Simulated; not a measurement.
Run report: Al4As4H, geometry relaxation (part 1 of 4)

System: Al4As4H (slab, 9 atoms in the cell).
Method: DFT PBEsol, scalar-relativistic, plane waves, PAW, spin-polarised.

The structure derives from an entry of the Crystallography Open Database. The input holds or restrains some coordinates. It belongs to a series of runs on one base structure; here: H put at a hollow Al-As-Al site.

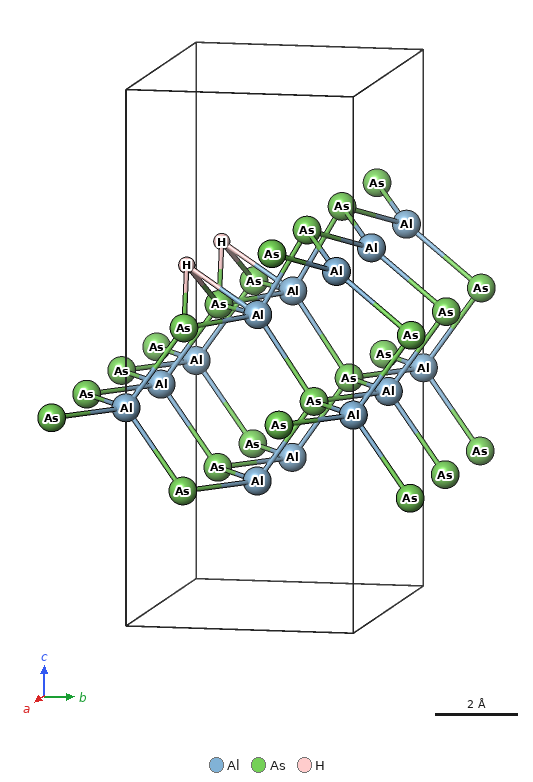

*The structure as given in the input (ball-and-stick view of the 2 × 1 repeat of the cell, with the vacuum cut short, seen slightly off an axis; bonded neighbours outside the cell are drawn too). An atom can appear more than once, as a periodic image.*

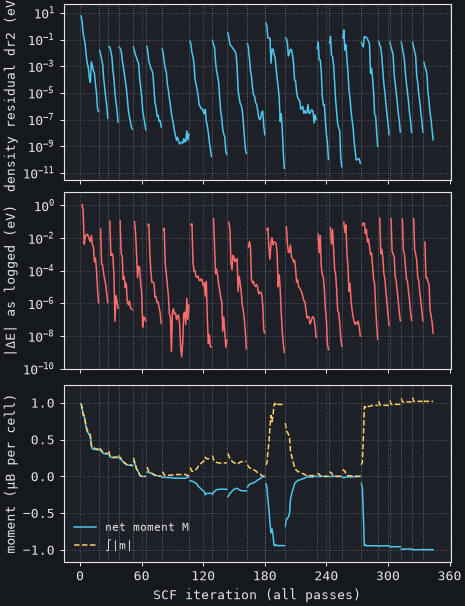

*Convergence of the self-consistent field: density residual dr2, size of the energy change and magnetic moment against the SCF iteration. The dotted lines part the SCF passes of the relaxation: geometry steps, rejected trials and re-solves on a re-selected basis.*

The 22 passes take 9 to 31 iterations each, 344 in all. The net moment goes from 1.0 to −1.0 μB per cell.

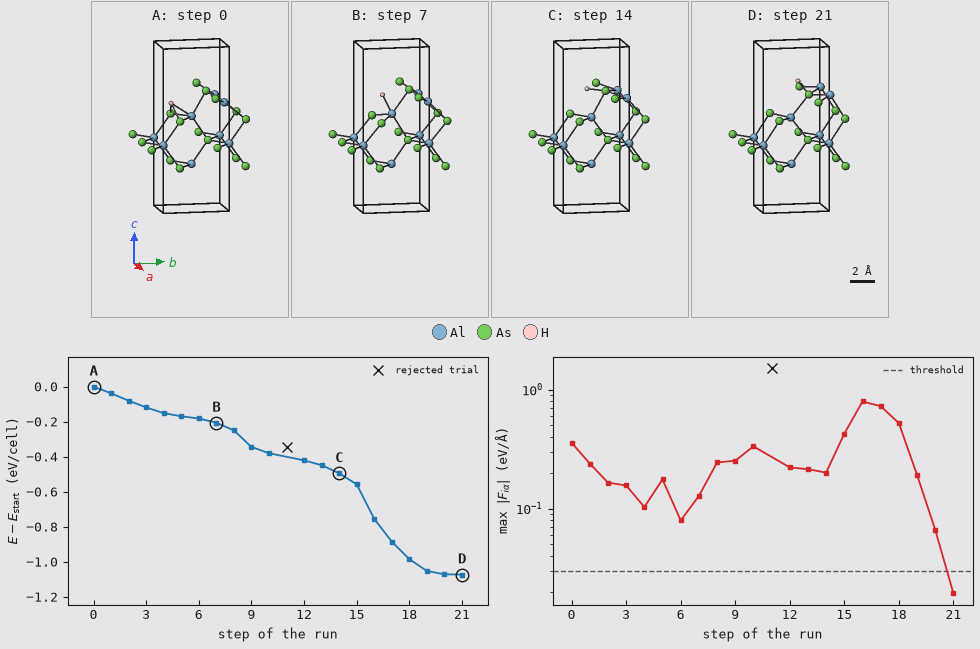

*Frames of the restrained relaxation (ball-and-stick view of the cell of the calculation, with the vacuum cut short, with bonded neighbours outside it, seen slightly off an axis) above the curves, on which the letters mark them (the first geometry is step 0 here and step 1 in the log).*

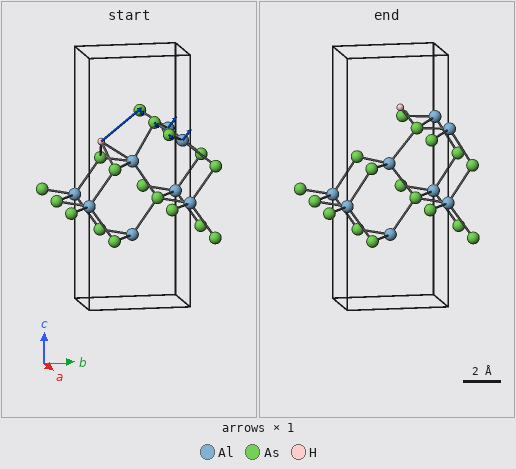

*Before (left) and after (right) the restrained relaxation, at one scale (ball-and-stick view of the cell of the calculation, with the vacuum cut short, with bonded neighbours outside it, seen slightly off an axis). The blue arrows give the displacements, at true length.*

Over 21 geometry steps the energy falls by 1.072 eV per cell of the calculation. The largest force component left free by the constraints goes from 0.36 to 0.019 eV/Å. The line search rejected the trial step at point 11 (counted from 0) and went back. H9 moves most: 2.95 Å. By element the largest moves are H 2.95 Å, Al 0.80 Å, As 0.41 Å. The lattice vectors keep their values. Distances before and after: As6–H9 2.391 → 4.156 Å, As8–H9 3.152 → 1.523 Å, Al5–H9 2.120 → 3.185 Å, As4–Al5 2.524 → 2.466 Å. New near contacts form: As8–H9 (3.15 → 1.52 Å). Among the angles that change: Al5–As8–Al7 89.7° → 116.2°, As6–Al7–As8 123.7° → 102.4°, Al3–As6–Al7 93.3° → 114.5°. (Atoms are counted from 1 in the order of the input.)

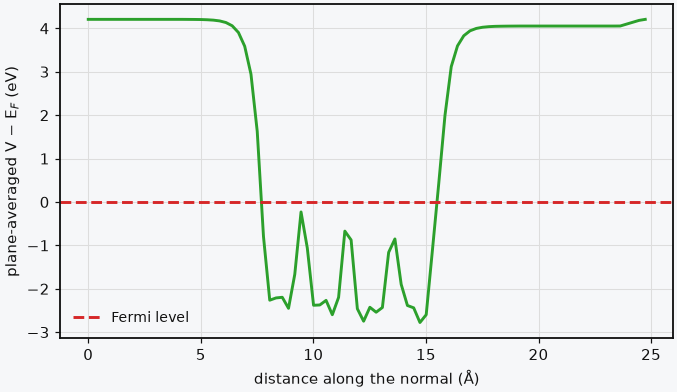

*Plane average of the electrostatic potential energy of an electron across the cell, from the Fermi level.*

The vacuum level lies 4.05 eV above the Fermi level on the upper side and 4.21 eV on the lower.

The input that produced these results follows, with the program's output.

### The input
```yaml
crystal:
  lattice:
    - [4.0125456554, 0.0, 0.0]
    - [0.0, 5.6745964856, 0.0]
    - [0.0, 0.0, 25.0188184832]
  atoms:
    - { symbol: Al, position: [0.5, 0.5, 0.3397442611] }
    - { symbol: As, position: [0.0, 0.25, 0.3397442611] }
    - { symbol: Al, position: [0.0, 0.0, 0.4199348117] }
    - { symbol: As, position: [0.5, 0.75, 0.4199348117] }
    - { symbol: Al, position: [0.5, 0.5024042782, 0.503742248] }
    - { symbol: As, position: [0.0, 0.2548787284, 0.5003932205] }
    - { symbol: Al, position: [0.0, -0.0743761791, 0.5609226284] }
    - { symbol: As, position: [0.5, 0.7192183209, 0.5886095299] }
    - { symbol: H, position: [0.5, 0.1901553209, 0.5502384133], spin: 1.0 }
basis:
  ecutwfc: 420
kpoints:
  mp_grid: { grid: [7, 5, 1] }
hamiltonian:
  xc: pbesol
scf:
  occupations: { method: gaussian, width: 0.05 }
output:
  forces: true
  eigenvalues: true
  populations: true
magnetization:
  spin_polarized: true
relax:
  adjacent_minimum: "off"
  f_tol: 0.03
  max_steps: 70
  constraints: [{ sites: [0, 1, 2, 3] }]
efield:
  axis: 3
  dipole_correction: true
  ramp_width: 0.04
```

Launched with:
```bash
dft run input.yaml --threads 2 --pin off --max-ram 5120MiB --backend cpu --events-out ev --progress --plain --runs-dir out
```

### What the program printed
```
Engine: dft, x86_64-unknown-linux-gnu
Pseudopotentials: kind: paw
Pseudopotential: Al, paw, valence charge 3, recommended cutoff 420 eV (normal), Al.paw
Pseudopotential: As, paw, valence charge 15, recommended cutoff 420 eV (normal), As.paw
Pseudopotential: H, paw, valence charge 1, recommended cutoff 420 eV (normal), H.paw
Functional definition: PBEsol
  exchange = pbesol_x
  correlation = pbesol_c
Crystal: 9 atoms, lattice volume = 569.668 Å³
Basis set: ecut = 420 eV, 11205 PW (Γ), exchange–correlation on 54×80×360 points (8 copies of the dense FFT grid, shifted against one another)
Bands: 46, of which v1, the nominal top of the filled ones, is band 37 counted from 1 (36 counted from 0)
Symmetry: 2 space group operations
k-points: 12 of 35 (time reversal used)
Non-local potential: Al, projectors of the file, l = 0: 2, l = 1: 2, l = 2: 1
Non-local potential: As, projectors of the file, l = 0: 2, l = 1: 2, l = 2: 3, l = 3: 1
Non-local potential: H, projectors of the file, l = 0: 2, l = 1: 1
PAW form: soft (Blöchl's): semilocal exchange-correlation on the pseudo side does not see the compensation charge
PAW frozen core: Al, regenerated for the run's functional, and the local potential with it (the file was generated under x = pbe(κ = 0.804, μ = 0.2195149727645171), c = pbe(β = 0.06672455060314922))
PAW frozen core: As, regenerated for the run's functional, and the local potential with it (the file was generated under x = pbe(κ = 0.804, μ = 0.2195149727645171), c = pbe(β = 0.06672455060314922))
PAW one-centre angular grid: Al, 110 points (default); XC on 64 Gauss nodes
PAW one-centre angular grid: As, 590 points (default); XC on 64 Gauss nodes
PAW one-centre angular grid: H, 110 points (default); XC on 64 Gauss nodes
Initial density: superposition of atomic densities (neutral atoms: chi_scale 0, normalization atom)
Starting moments: Σ|m| = 1 μB on 1 of 9 sites
Initial wavefunctions: pseudopotential atomic-orbital guess
Functional: x = pbesol(κ = 0.804, μ = 0.12345679012345678), c = pbesol(β = 0.046)
SCF iter   1: F=—  HF=-21366.081586 eV  |F-HF|=—  |Δ(HF+E_count)|=         —  Δρ=1.18e-2 (↑1.18e-2 ↓1.14e-2)  dr2=5.98e0  dr2_m=2.77e-2  M=0.986 μB ∫|m|=0.992 μB  β_m=0.30  ethr=3.10e-3  p=0.000 e·Å  D=4.05e-7 V/Å  ΔV_dip=-0.00 eV  dr2_dipole=4.66e-2  V_vac-E_F(+/−)=6.30/6.30 eV  ⟨swp⟩=8.9  Hψ=4945  notcnv=0  defer=5
efield: sawtooth ramp at fractional position 0.9442 (placed from the atoms, in the widest stretch of the axis that holds none; the zero of the levels goes with the place), width 0.0400; the density the first Hamiltonian is built on has a dipole p = 0.000 e·Å; the dipole correction subtracts the counter field D = 4.05e-7 V/Å, which shifts the + side's vacuum level by -0.00 eV against the − side's; the planar-averaged density in the ramp window peaks in size at 3.9e-7 e/Å³
preconditioner: auto → Resta (q_TF=auto, 1.937 Å⁻¹)  ε∞=2.2  [insulator: Δε(μ)=0.091 eV  Ē_g=8.288 eV  σ=0.050 eV  W_gap=0.73  n_scr=70 (ndim 8)  ℏωp=8.9 eV  f_vac=0.604  D(μ)=0.69/eV (n_scr^D=2)  ε∞_Penn≈2.2  vacuum switching on, ρ_ref=5.0e-3 e/Å³]
spin=Collinear: Resta preconditioning applied to the charge; magnetization (m = ρ↑ − ρ↓) channel mixes plain (no charge-response kernel on spin).
SCF iter   2: F=—  HF=-21364.950995 eV  |F-HF|=—  |Δ(HF+E_count)|=    1.13e0  Δρ=7.74e-3 (↑7.60e-3 ↓7.74e-3)  dr2=2.04e0  dr2_m=2.55e-2  M=0.924 μB ∫|m|=0.931 μB  β_m=0.30  ethr=3.10e-3  p=-0.079 e·Å  D=-2.52e-2 V/Å  ΔV_dip=0.63 eV  dr2_dipole=4.29e-3  V_vac-E_F(+/−)=5.78/5.15 eV  ⟨swp⟩=3.0  Hψ=1724  notcnv=0  defer=83  κ⁻¹=1.0e0(r=1)
SCF iter   3: F=—  HF=-21364.480164 eV  |F-HF|=—  |Δ(HF+E_count)|=   4.71e-1  Δρ=4.22e-3 (↑3.58e-3 ↓4.22e-3)  dr2=2.96e-1  dr2_m=2.80e-2  M=0.831 μB ∫|m|=0.842 μB  β_m=0.30  ethr=2.79e-3  p=-0.035 e·Å  D=-1.11e-2 V/Å  ΔV_dip=0.28 eV  dr2_dipole=1.31e-2  V_vac-E_F(+/−)=4.90/4.62 eV  ⟨swp⟩=3.0  Hψ=1561  notcnv=0  defer=83  κ⁻¹=1.6e-1(r=2)
SCF iter   4: F=—  HF=-21364.475941 eV  |F-HF|=—  |Δ(HF+E_count)|=   4.22e-3  Δρ=2.94e-3 (↑2.67e-3 ↓2.94e-3)  dr2=1.13e-1  dr2_m=2.10e-2  M=0.821 μB ∫|m|=0.831 μB  β_m=0.30  ethr=4.05e-4  p=-0.070 e·Å  D=-2.22e-2 V/Å  ΔV_dip=0.56 eV  dr2_dipole=1.58e-2  V_vac-E_F(+/−)=4.81/4.26 eV  ⟨swp⟩=2.6  Hψ=1495  notcnv=0  defer=85  κ⁻¹=2.8e-2(r=3)
SCF iter   5: F=—  HF=-21364.487630 eV  |F-HF|=—  |Δ(HF+E_count)|=   1.17e-2  Δρ=2.12e-3 (↑1.97e-3 ↓2.12e-3)  dr2=4.08e-2  dr2_m=1.87e-2  M=0.739 μB ∫|m|=0.753 μB  β_m=0.30  ethr=1.55e-4  p=-0.019 e·Å  D=-6.16e-3 V/Å  ΔV_dip=0.15 eV  dr2_dipole=8.54e-3  V_vac-E_F(+/−)=4.56/4.41 eV  ⟨swp⟩=2.9  Hψ=1481  notcnv=0  defer=85  κ⁻¹=2.6e-3(r=4)
SCF iter   6: F=—  HF=-21364.503675 eV  |F-HF|=—  |Δ(HF+E_count)|=   1.60e-2  Δρ=1.92e-3 (↑1.92e-3 ↓1.90e-3)  dr2=6.05e-3  dr2_m=1.78e-2  M=0.661 μB ∫|m|=0.679 μB  β_m=0.30  ethr=5.58e-5  p=-0.038 e·Å  D=-1.22e-2 V/Å  ΔV_dip=0.30 eV  dr2_dipole=3.45e-4  V_vac-E_F(+/−)=4.53/4.22 eV  ⟨swp⟩=2.2  Hψ=1362  notcnv=0  defer=85  κ⁻¹=1.9e-3(r=5)
SCF iter   7: F=—  HF=-21364.520727 eV  |F-HF|=—  |Δ(HF+E_count)|=   1.71e-2  Δρ=1.70e-3 (↑1.67e-3 ↓1.70e-3)  dr2=1.67e-3  dr2_m=1.46e-2  M=0.607 μB ∫|m|=0.628 μB  β_m=0.30  ethr=8.29e-6  p=-0.032 e·Å  D=-1.02e-2 V/Å  ΔV_dip=0.25 eV  dr2_dipole=1.13e-4  V_vac-E_F(+/−)=4.48/4.23 eV  ⟨swp⟩=2.0  Hψ=1550  notcnv=0  defer=84  κ⁻¹=1.4e-4(r=6)
SCF iter   8: F=—  HF=-21364.533741 eV  |F-HF|=—  |Δ(HF+E_count)|=   1.30e-2  Δρ=1.40e-3 (↑1.40e-3 ↓1.39e-3)  dr2=8.04e-4  dr2_m=1.02e-2  M=0.589 μB ∫|m|=0.609 μB  β_m=0.30  ethr=2.29e-6  p=-0.031 e·Å  D=-9.71e-3 V/Å  ΔV_dip=0.24 eV  dr2_dipole=1.45e-4  V_vac-E_F(+/−)=4.45/4.21 eV  ⟨swp⟩=2.5  Hψ=1432  notcnv=0  defer=84  κ⁻¹=1.9e-5(r=7)
SCF iter   9: F=—  HF=-21364.542173 eV  |F-HF|=—  |Δ(HF+E_count)|=   8.43e-3  Δρ=1.19e-3 (↑1.18e-3 ↓1.19e-3)  dr2=1.32e-4  dr2_m=7.32e-3  M=0.565 μB ∫|m|=0.586 μB  β_m=0.30  ethr=1.10e-6  p=-0.033 e·Å  D=-1.04e-2 V/Å  ΔV_dip=0.26 eV  dr2_dipole=9.95e-6  V_vac-E_F(+/−)=4.45/4.18 eV  ⟨swp⟩=2.4  Hψ=1473  notcnv=0  defer=83  κ⁻¹=9.2e-6(r=8)
SCF iter  10: F=—  HF=-21364.548198 eV  |F-HF|=—  |Δ(HF+E_count)|=   6.03e-3  Δρ=1.02e-3 (↑1.01e-3 ↓1.02e-3)  dr2=6.10e-5  dr2_m=5.39e-3  M=0.542 μB ∫|m|=0.562 μB  β_m=1.20  ethr=1.81e-7  p=-0.031 e·Å  D=-9.95e-3 V/Å  ΔV_dip=0.25 eV  dr2_dipole=4.50e-6  V_vac-E_F(+/−)=4.44/4.19 eV  ⟨swp⟩=3.0  Hψ=1636  notcnv=0  defer=83
Mixer restart at iter 10: flushing history
spin-set hold released at iteration 10 (site moments contracting): the magnetisation degrees of freedom join the quasi-Newton model from the next iteration; the mixer history was flushed
SCF iter  11: F=—  HF=-21364.562655 eV  |F-HF|=—  |Δ(HF+E_count)|=   1.45e-2  Δρ=7.79e-4 (↑7.79e-4 ↓6.92e-4)  dr2=2.11e-3  dr2_m=2.70e-3  M=0.406 μB ∫|m|=0.429 μB  β_m=1.20  ethr=8.36e-8  p=-0.032 e·Å  D=-1.02e-2 V/Å  ΔV_dip=0.25 eV  dr2_dipole=2.60e-4  V_vac-E_F(+/−)=4.45/4.19 eV  ⟨swp⟩=4.6  Hψ=2086  notcnv=0  defer=83  κ⁻¹=1.0e0(r=1)
density mixer auto → broyden: no gap read (density of states about μ 0.58 of a free-electron gas's, 70 screened modes)
SCF iter  12: F=—  HF=-21364.566873 eV  |F-HF|=—  |Δ(HF+E_count)|=   4.22e-3  Δρ=5.52e-4 (↑5.52e-4 ↓5.19e-4)  dr2=1.11e-3  dr2_m=1.38e-3  M=0.375 μB ∫|m|=0.397 μB  β_m=1.20  ethr=8.36e-8  p=-0.029 e·Å  D=-9.17e-3 V/Å  ΔV_dip=0.23 eV  dr2_dipole=1.94e-5  V_vac-E_F(+/−)=4.43/4.20 eV  ⟨swp⟩=3.2  Hψ=2067  notcnv=0  defer=83  κ⁻¹=2.5e-1(r=2)
SCF iter  13: F=—  HF=-21364.569842 eV  |F-HF|=—  |Δ(HF+E_count)|=   2.97e-3  Δρ=1.25e-4 (↑1.16e-4 ↓1.25e-4)  dr2=4.54e-4  dr2_m=2.23e-5  M=0.366 μB ∫|m|=0.381 μB  β_m=1.20  ethr=8.36e-8  p=-0.031 e·Å  D=-9.92e-3 V/Å  ΔV_dip=0.25 eV  dr2_dipole=9.66e-7  V_vac-E_F(+/−)=4.40/4.15 eV  ⟨swp⟩=3.8  Hψ=2305  notcnv=0  defer=83  κ⁻¹=1.9e-1(r=3)
SCF iter  14: F=—  HF=-21364.570195 eV  |F-HF|=—  |Δ(HF+E_count)|=   3.52e-4  Δρ=1.88e-4 (↑1.88e-4 ↓1.51e-4)  dr2=2.95e-4  dr2_m=1.20e-4  M=0.370 μB ∫|m|=0.385 μB  β_m=1.20  ethr=8.36e-8  p=-0.032 e·Å  D=-1.01e-2 V/Å  ΔV_dip=0.25 eV  dr2_dipole=1.82e-5  V_vac-E_F(+/−)=4.40/4.15 eV  ⟨swp⟩=2.5  Hψ=1529  notcnv=0  defer=76  κ⁻¹=2.4e-2(r=4)
SCF iter  15: F=—  HF=-21364.570799 eV  |F-HF|=—  |Δ(HF+E_count)|=   6.04e-4  Δρ=7.21e-5 (↑7.21e-5 ↓4.36e-5)  dr2=4.48e-5  dr2_m=1.10e-5  M=0.366 μB ∫|m|=0.379 μB  β_m=1.20  ethr=8.36e-8  p=-0.032 e·Å  D=-1.01e-2 V/Å  ΔV_dip=0.25 eV  dr2_dipole=3.35e-6  V_vac-E_F(+/−)=4.39/4.14 eV  ⟨swp⟩=2.7  Hψ=1515  notcnv=0  defer=76  κ⁻¹=4.7e-3(r=5)
SCF iter  16: F=—  HF=-21364.570907 eV  |F-HF|=—  |Δ(HF+E_count)|=   1.08e-4  Δρ=2.04e-5 (↑1.79e-5 ↓2.04e-5)  dr2=9.37e-6  dr2_m=4.48e-8  M=0.362 μB ∫|m|=0.374 μB  β_m=1.20  ethr=3.08e-8  p=-0.032 e·Å  D=-1.01e-2 V/Å  ΔV_dip=0.25 eV  dr2_dipole=5.79e-7  V_vac-E_F(+/−)=4.39/4.13 eV  ⟨swp⟩=16.3  Hψ=5736  notcnv=0  κ⁻¹=7.0e-4(r=6)
SCF iter  17: F=—  HF=-21364.570914 eV  |F-HF|=—  |Δ(HF+E_count)|=   7.22e-6  Δρ=1.00e-5 (↑8.96e-6 ↓1.00e-5)  dr2=6.69e-7  dr2_m=3.71e-7  M=0.361 μB ∫|m|=0.372 μB  β_m=1.20  ethr=1.28e-8  p=-0.032 e·Å  D=-1.02e-2 V/Å  ΔV_dip=0.25 eV  dr2_dipole=2.21e-8  V_vac-E_F(+/−)=4.39/4.13 eV  ⟨swp⟩=6.7  Hψ=3415  notcnv=0  κ⁻¹=1.8e-4(r=7)
SCF iter  18: F=-21364.570915 eV  HF=-21364.570915 eV  |F-HF|=1.09e-7  |Δ(HF+E_count)|=   1.11e-6  Δρ=3.43e-6 (↑3.43e-6 ↓3.26e-6)  dr2=3.96e-7  dr2_m=1.11e-8  M=0.362 μB ∫|m|=0.374 μB  ethr=9.16e-10  p=-0.032 e·Å  D=-1.02e-2 V/Å  ΔV_dip=0.25 eV  dr2_dipole=3.14e-8  V_vac-E_F(+/−)=4.39/4.13 eV  ⟨swp⟩=5.5  Hψ=3069  notcnv=0
SCF 1 converged in 18 iterations: F = -21364.570915 eV  dr2 = 3.96e-7
  greatest PAW one-centre occupation: 0.999 electrons in one spin orbital (limit 2), on the As atom at site 5 (counted from 0), in its partial waves of l = 2
relax step   1: F+E_penalty+E_count = -21364.57091536 eV  Δ(F+E_penalty+E_count) = +0.000e0 eV  max|allowed force component| = 3.570e-1 eV/Å  Δτ_max = 0.0000 Å  (18 SCF iters, dr2 threshold 2.25e-5 eV, accepted)
Initial density: handed on by an earlier stage of this run
Starting moments: Σ|m| = 1 μB on 1 of 9 sites; this step starts from the density that it was given
Initial wavefunctions: those handed on with the density
iter 1 solved again at ethr=2.09e-5 eV; its pass at ethr=3.10e-3 eV (dr2=1.52e-2 eV) is discarded
```

Run time: the PBEsol relaxation behind this (9 atoms in its input) needed 9.9 min of wall time on 2 threads of Intel Xeon 6975P-C (Granite Rapids), with a peak memory of 1.1 GiB. The host was shared with other jobs. The program was a development build.
